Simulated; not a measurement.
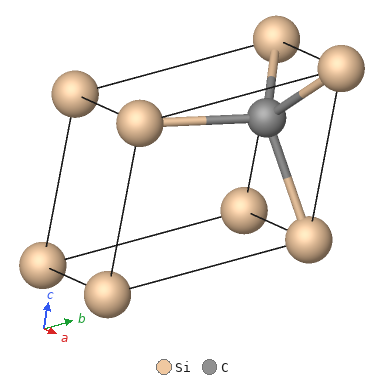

System: SiC, space group F-43m (No. 216). The picture shows the cell.

Starting cell:
```
CELL_PARAMETERS angstrom
0.00000 2.18986 2.18986
2.18986 0.00000 2.18986
2.18986 2.18986 0.00000
ATOMIC_POSITIONS crystal
Si 0.00000 0.00000 0.00000
C 0.75000 0.75000 0.75000
```

Computed with an electronic-structure code: all atoms of one element of a crystal moved along a line, all else fixed, by plane-wave density functional theory with PAW datasets, free energies less that of the undisturbed cell; scalar-relativistic. Level: PBE, no spin polarisation.

wave cutoff 420 eV; k mesh 10×10×10; occupations Gaussian; smearing width 0.05 eV; k shift (0, 0, 0) (mesh steps); start relaxed; moved element Si; direction (−0.5774, −0.5774, −0.5774) (Cartesian unit vector).

What does the calculation give for the energy change and force along the direction (sum over moved atoms) against displacement? The displacement takes the values −0.1000, −0.0750, −0.0500, −0.0250, 0.0000, 0.0250, 0.0500, 0.0750, 0.0875, 0.1000 Å.

The energy rises on both sides of the starting structure, which is therefore the lowest of these points. The energy change is 0.0807 eV/cell at displacement −0.1000 Å and 0.1063 eV/cell at 0.1000 Å; the lowest computed point is at displacement 0.0000 Å (0.0000 eV/cell), and no other minimum shows. The force along the direction (sum over moved atoms) falls from 1.50 eV/Å at displacement −0.1000 Å to −2.27 eV/Å at 0.1000 Å, and changes sign near 0.000 Å. The harmonic force constant k (E = k x²/2 near the start) is 18.6 eV/Å².

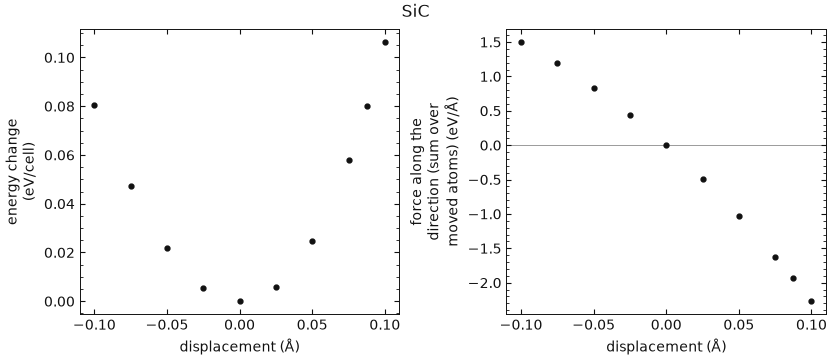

Time and hardware: 10 of the runs behind this (PBE single point; inputs of 2 atoms) needed 0.98 to 2.9 s of wall time each (median 2 s), on one thread of Arm Neoverse V2. Launch command: `dft run input.yaml --threads 1 --pin off --max-ram 2560MiB --backend cpu --events-out ev --progress --plain --runs-dir out`. The hosts were shared, and the program was a development build.
